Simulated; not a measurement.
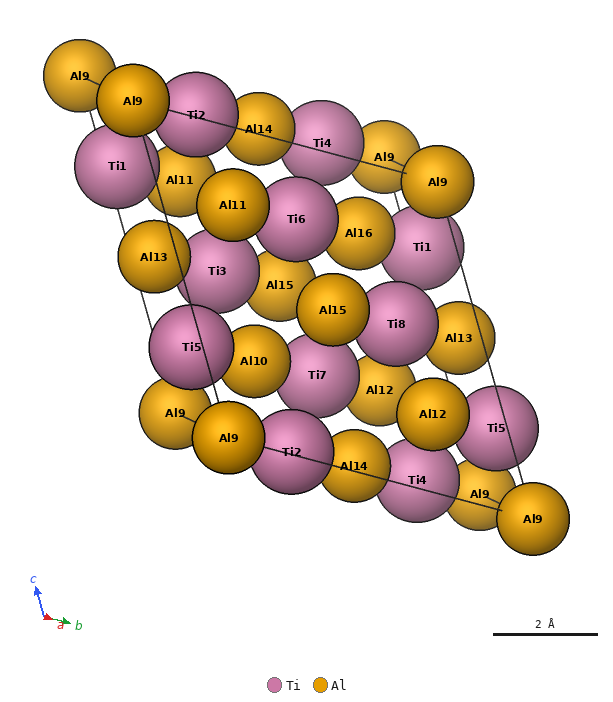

*The structure (spheres-only view of the cell of the calculation, seen at an oblique angle; atoms are numbered from 1 in the order of the input).*

Run report: TiAl, single-point calculation

The run: single-point calculation of TiAl (P4/mmm, 16 atoms in the cell). Method and program: DFT PBE, scalar-relativistic, plane waves, PAW, no spin polarisation.

The structure derives from a Materials Project entry. It belongs to a series of runs on one base structure; here: the perfect crystal in a cell of 16 atoms. Figures and captions count atoms from 1; the log counts them from 0 in places.

**Log**
```
Engine: dft, x86_64-unknown-linux-gnu
Pseudopotentials: kind: paw
Pseudopotential: Ti, paw, valence charge 12, recommended cutoff 420 eV (normal), Ti.paw
Pseudopotential: Al, paw, valence charge 3, recommended cutoff 420 eV (normal), Al.paw
Functional definition: PBE
  parameter kappa = 0.804
  parameter beta = 0.06672455060314922
  exchange = pbe_x(kappa = kappa, mu = beta*pi^2/3)
  correlation = pbe_c(beta = beta)
Crystal: 16 atoms, lattice volume = 259.759 Å³
Basis set: ecut = 420 eV, 5097 PW (Γ), exchange–correlation on 96×96×96 points (8 copies of the dense FFT grid, shifted against one another)
Bands: 76, of which v1, the nominal top of the filled ones, is band 60 counted from 1 (59 counted from 0)
Symmetry: 128 space group operations
Space group: P4/mmm (ITA 123), of the structure as read, at distance tolerance 6.4e-5 Å
k-points: 18 of 125
Non-local potential: Ti, projectors of the file, l = 0: 3, l = 1: 2, l = 2: 3, l = 3: 1
Non-local potential: Al, projectors of the file, l = 0: 2, l = 1: 2, l = 2: 1
PAW form: soft (Blöchl's): semilocal exchange-correlation on the pseudo side does not see the compensation charge
PAW one-centre angular grid: Ti, 590 points (default); XC on 64 Gauss nodes
PAW one-centre angular grid: Al, 110 points (default); XC on 64 Gauss nodes
Initial density: superposition of atomic densities (neutral atoms: chi_scale 0, normalization atom), corrected by the library's trained network
Initial wavefunctions: pseudopotential atomic-orbital guess
Functional: x = pbe(κ = 0.804, μ = 0.2195149727645171), c = pbe(β = 0.06672455060314922)
SCF iter   1: F=—  HF=-24303.888087 eV  |F-HF|=—  |Δ(HF+E_count)|=         —  Δρ=3.54e-3  dr2=2.87e-2  ethr=1.77e-3  ⟨swp⟩=5.9  Hψ=5656  notcnv=0
preconditioner: auto → Kerker (q_TF=auto, 2.399 Å⁻¹)  [metal: Δε(μ)=0.025 eV  Ē_g=3.939 eV  σ=0.100 eV  W_gap=0.14  n_scr=54 (ndim 8)  ℏωp=17.2 eV  f_vac=0.000  D(μ)=12.75/eV (n_scr^D=134)]
SCF iter   2: F=—  HF=-24303.886100 eV  |F-HF|=—  |Δ(HF+E_count)|=   1.99e-3  Δρ=1.76e-3  dr2=4.99e-3  ethr=2.39e-5  ⟨swp⟩=2.0  Hψ=1823  notcnv=0
SCF iter   3: F=—  HF=-24303.886319 eV  |F-HF|=—  |Δ(HF+E_count)|=   2.18e-4  Δρ=4.94e-4  dr2=6.06e-4  ethr=4.16e-6  ⟨swp⟩=2.4  Hψ=1904  notcnv=0
SCF iter   4: F=—  HF=-24303.886294 eV  |F-HF|=—  |Δ(HF+E_count)|=   2.51e-5  Δρ=9.92e-5  dr2=1.65e-5  ethr=5.05e-7  ⟨swp⟩=2.0  Hψ=1662  notcnv=0
SCF iter   5: F=—  HF=-24303.886454 eV  |F-HF|=—  |Δ(HF+E_count)|=   1.61e-4  Δρ=1.68e-5  dr2=3.52e-7  ethr=1.38e-8  ⟨swp⟩=2.0  Hψ=1724  notcnv=0
SCF iter   6: F=-24303.886454 eV  HF=-24303.886455 eV  |F-HF|=1.33e-9  |Δ(HF+E_count)|=   1.01e-7  Δρ=1.81e-6  dr2=7.44e-9  ethr=8.33e-11  ⟨swp⟩=12.8  Hψ=8084  notcnv=0
SCF 1 converged in 6 iterations: F = -24303.886454 eV  dr2 = 7.44e-9
  greatest PAW one-centre occupation: 0.999 electrons in one spin orbital (limit 2), on the Ti atom at site 7 (counted from 0), in its partial waves of l = 0
SCF converged after 6 iterations
Free energy (F): -24303.886454 eV
Harris-Foulkes:  -24303.886455 eV  (|F-HF|=1.33e-9)
Internal energy: -24303.821968 eV  (E = F + TS)
E sigma→0 (E₀):  -24303.854211 eV
Entropy (-TS):   -0.064487 eV (-4.030 meV/atom)
Fermi energy:    10.977423 eV
--- Per-component energies (eV) ---
  E_band       = -1318.883637
  E_kinetic    = 2371.492799
  E_local      = -8625.293519  (includes V_loc(G=0)·N_el)
  E_nonlocal   = 152.870561
  E_hartree    = 3698.516054
  E_xc         = -1101.899500
  E_vxc        = -1212.888114  (∫ρ·V_xc dr)
  E_paw        = -12124.335826  (= ΣΔE_a)
  E_vpaw       = -1402.093391  (= ΣTr[D̂ρ^β])
  E_aug_tail   = 0.000998  (compensation charges beyond the density's cutoff)
  E_ewald      = -8675.173535
  E_smearing   = -0.064487  (= −TS)
  E_closure    = -0.000000  (closes the sum)
  Σ components = -24303.886454   (vs F -24303.886454, Δ=0.00e0)
--- Forces (eV/Å), atoms counted from 1 ---
  atom   1  Ti     0.00000000    -0.00000000     0.00000000
  atom   2  Ti     0.00000000    -0.00000000    -0.00000000
  atom   3  Ti     0.00000000     0.00000000     0.00000000
  atom   4  Ti     0.00000000    -0.00000000    -0.00000000
  atom   5  Ti     0.00000000    -0.00000000    -0.00000000
  atom   6  Ti     0.00000000    -0.00000000     0.00000000
  atom   7  Ti     0.00000000     0.00000000    -0.00000000
  atom   8  Ti     0.00000000    -0.00000000     0.00000000
  atom   9  Al     0.00000000     0.00000000     0.00000000
  atom  10  Al     0.00000000     0.00000000     0.00000000
  atom  11  Al     0.00000000     0.00000000     0.00000000
  atom  12  Al     0.00000000     0.00000000     0.00000000
  atom  13  Al    -0.00000000     0.00000000    -0.00000000
  atom  14  Al    -0.00000000     0.00000000    -0.00000000
  atom  15  Al     0.00000000    -0.00000000     0.00000000
  atom  16  Al     0.00000000     0.00000000     0.00000000
  max |Σ_I F_I| component: 2.93e-27 eV/Å
--- Stress (GPa, compression-positive) ---
        0.011790       0.000000       0.000000
        0.000000       0.011790       0.000000
       -0.000000       0.000000      -0.132299
  P = ⅓ Tr σ = -0.0362 GPa (-0.362 kbar)
--- Band table (eV; the first three rows and the last of 18) ---
  k-point 0: bands = ["-45.6286", "-45.5702", "-45.5702", "-45.5702", "-45.5702", "-45.5699", "-45.5699", "-45.5134", "-22.0699", "-22.0699", "-22.0298", "-22.0018", "-22.0018", "-21.9858", "-21.9858", "-21.9858", "-21.9858", "-21.9718", "-21.9718", "-21.9181", "-21.8121", "-21.8121", "-21.8121", "-21.8121", "-21.7982", "-21.7982", "-21.7982", "-21.7982", "-21.5914", "-21.5914", "-21.5492", "-21.5492", "1.9363", "5.1736", "5.1736", "5.1736", "5.1736", "6.4148", "6.4148", "6.4524", "6.4524", "7.7936", "7.9811", "7.9811", "7.9811", "7.9811", "9.1006", "9.2634", "9.2634", "10.1259", "10.3768", "10.3768", "10.3768", "10.3768", "10.5133", "10.5133", "10.5757", "10.5771", "10.7184", "10.7184", "10.7602", "10.7602", "11.6355", "11.6355", "11.6355", "11.6355", "12.2494", "12.2494", "12.2494", "12.2494", "12.5076", "12.5076", "12.5076", "12.5076", "12.7003", "12.7003"]
  k-point 1: bands = ["-45.6257", "-45.5880", "-45.5701", "-45.5701", "-45.5699", "-45.5699", "-45.5525", "-45.5161", "-22.0566", "-22.0566", "-22.0286", "-22.0029", "-21.9933", "-21.9919", "-21.9844", "-21.9844", "-21.9731", "-21.9731", "-21.9665", "-21.9217", "-21.8860", "-21.8860", "-21.8739", "-21.8613", "-21.7475", "-21.7347", "-21.7251", "-21.7251", "-21.6031", "-21.6016", "-21.5616", "-21.5616", "2.1250", "4.3905", "5.1188", "5.1188", "5.7224", "5.7224", "5.8336", "7.3169", "7.3169", "7.5410", "7.7360", "8.2434", "8.2434", "8.6388", "8.7503", "9.3547", "9.3547", "9.5268", "9.8706", "10.0114", "10.0977", "10.0977", "10.1819", "10.7135", "10.7196", "10.7196", "10.7295", "10.9049", "11.3183", "11.4625", "11.4749", "11.4749", "11.6654", "11.7335", "11.7575", "11.8971", "11.8971", "12.1715", "12.6657", "12.6657", "12.7511", "12.8026", "12.8026", "12.8724"]
  k-point 2: bands = ["-45.6173", "-45.6043", "-45.5701", "-45.5701", "-45.5700", "-45.5700", "-45.5366", "-45.5241", "-22.0243", "-22.0184", "-22.0184", "-22.0160", "-21.9808", "-21.9808", "-21.9764", "-21.9764", "-21.9679", "-21.9631", "-21.9594", "-21.9594", "-21.9478", "-21.9321", "-21.9272", "-21.9181", "-21.6867", "-21.6772", "-21.6538", "-21.6538", "-21.6364", "-21.6312", "-21.5976", "-21.5976", "2.6672", "3.4804", "5.0903", "5.0903", "5.2685", "5.2685", "6.5467", "7.3013", "7.6270", "8.1147", "8.2434", "8.2434", "8.7308", "8.7308", "8.9911", "9.0686", "9.3942", "9.3942", "9.4143", "9.4143", "9.6246", "9.6720", "10.3517", "10.6336", "10.8104", "10.8174", "10.8174", "10.9886", "11.0979", "11.1420", "11.1420", "11.3009", "11.9785", "12.0747", "12.0747", "12.2639", "12.5367", "12.6102", "12.6102", "12.6349", "12.6409", "12.7776", "12.7776", "12.8603"]
  k-point 17: bands = ["-45.6281", "-45.5706", "-45.5706", "-45.5706", "-45.5706", "-45.5695", "-45.5695", "-45.5130", "-22.0675", "-22.0675", "-22.0450", "-22.0007", "-22.0007", "-21.9826", "-21.9826", "-21.9742", "-21.9742", "-21.9742", "-21.9742", "-21.9273", "-21.8136", "-21.8136", "-21.8136", "-21.8136", "-21.7990", "-21.7990", "-21.7990", "-21.7990", "-21.5909", "-21.5909", "-21.5487", "-21.5487", "3.1522", "4.3393", "4.3393", "4.3393", "4.3393", "6.0706", "6.0892", "6.0892", "7.7596", "7.7596", "8.3830", "8.8010", "8.8010", "9.6559", "9.6559", "9.6559", "9.6559", "9.7685", "9.7685", "10.0199", "10.0199", "10.2751", "10.3887", "10.3887", "10.3887", "10.3887", "10.7502", "10.7502", "10.7502", "10.7502", "11.5359", "11.8151", "11.8151", "11.8151", "11.8151", "12.3972", "12.4921", "12.4921", "12.6186", "12.6186", "12.6186", "12.6186", "12.7637", "12.7637"]
```

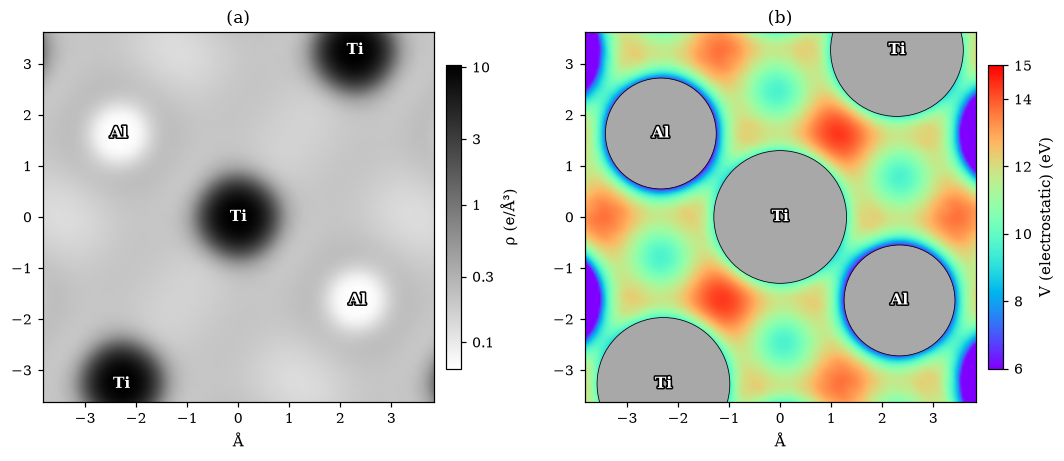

*(a) valence charge density (pseudo); (b) electrostatic potential (local pseudopotential plus Hartree) felt by an electron on the (010) plane of the calculation cell. Grey discs, where drawn, cover atomic cores.*

The section cuts through Ti and Al sites. Ti–Al (2.85 Å): the density is about 0.2 e/Å³ at the midpoint. Away from the nuclei the density in this plane falls to 0.13 e/Å³ at its lowest. Outside the cores the potential energy rises away from the atoms and is highest about 2.0 Å from the nearest atoms; outside the discs it spans about 8 eV, and its zero is arbitrary. In a PAW calculation such maps are meaningful between the atoms, not at the nuclei.

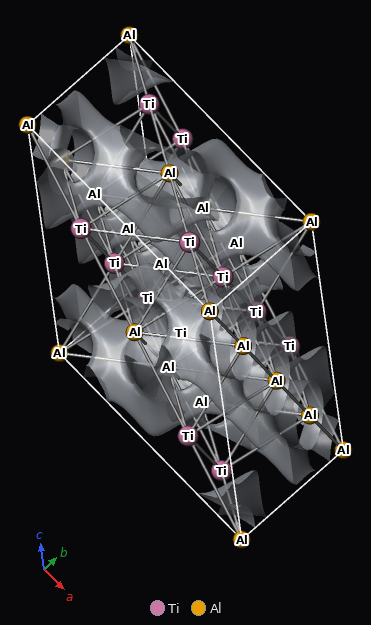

*Isosurface of the ELF at 0.6 (grey), seen slightly off an axis. Only the valence region is drawn (cores and ρ < 0.01 e/Å³ removed). Sticks mark near contacts. The outline is the calculation cell.*

Along the contacts the grid gives the following. Ti–Ti (2.82 Å): the ELF is about 0.30 at the midpoint (no shared electron pair). Al–Al (2.82 Å): the ELF peaks at about 0.70 between the atoms.

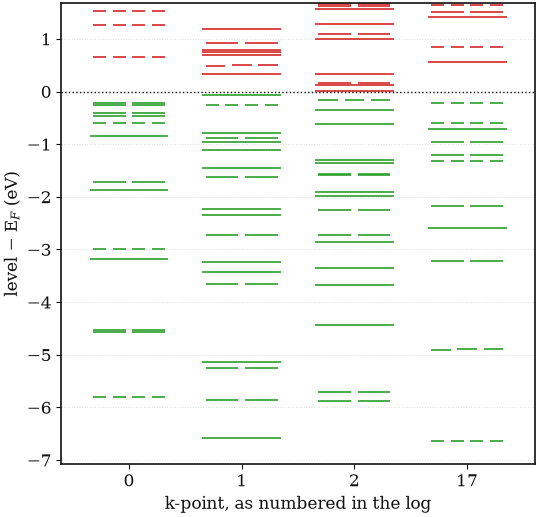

*Kohn–Sham levels near the Fermi level (dotted) at the few k-points that the log prints; levels within 0.02 eV of each other stand side by side.*

The system is metallic on the full mesh.

This output came from the following input.

**The input**
```yaml
crystal:
  lattice:
    - [0.0, -5.6432814777, 4.0782742132]
    - [-5.6432814777, 0.0, -4.0782742132]
    - [5.6432814777, 0.0, -4.0782742132]
  atoms:
    - { symbol: Ti, position: [0.25, 0.0, 0.75] }
    - { symbol: Ti, position: [0.75, 0.25, 0.0] }
    - { symbol: Ti, position: [0.25, 0.25, 0.5] }
    - { symbol: Ti, position: [0.25, 0.75, 0.0] }
    - { symbol: Ti, position: [0.75, 0.0, 0.25] }
    - { symbol: Ti, position: [0.75, 0.5, 0.75] }
    - { symbol: Ti, position: [0.25, 0.5, 0.25] }
    - { symbol: Ti, position: [0.75, 0.75, 0.5] }
    - { symbol: Al, position: [0.0, 0.0, 0.0] }
    - { symbol: Al, position: [0.5, 0.25, 0.25] }
    - { symbol: Al, position: [0.0, 0.25, 0.75] }
    - { symbol: Al, position: [0.0, 0.75, 0.25] }
    - { symbol: Al, position: [0.5, 0.0, 0.5] }
    - { symbol: Al, position: [0.5, 0.5, 0.0] }
    - { symbol: Al, position: [0.0, 0.5, 0.5] }
    - { symbol: Al, position: [0.5, 0.75, 0.75] }
basis:
  ecutwfc: 420
  xc_grid: 2
kpoints:
  mp_grid: { grid: [5, 5, 5], shift: [0.0, 0.0, 0.0] }
hamiltonian:
  xc: pbe
scf:
  occupations: { method: gaussian, width: 0.1 }
output:
  forces: true
  stress: true
  eigenvalues: true
  write_density: true
  write_potential: true
  elf: true
  volumetric_format: npy
```

Launch command:
```bash
dft run input.yaml --threads 4 --pin off --max-ram 10240MiB --backend cpu --events-out ev --progress --plain --runs-dir out
```

**Results in brief**

- outcome: converged
- space group (tolerance 0.01 Å): P4/mmm (123)
- electrons treated: 120
- free energy: −24303.8865 eV
- Fermi energy: 10.977 eV
- gap on the k-point mesh: none (metallic)
- pressure: −0.04 GPa
- largest force (length of the vector): under 0.001 eV/Å
- hardware: 4 threads of Intel Xeon @ 2.50GHz (Skylake/Cascade Lake), 189 GiB of memory available, shared host
- wall time: 15 s (CPU time 52 s)
- peak memory: 0.96 GiB
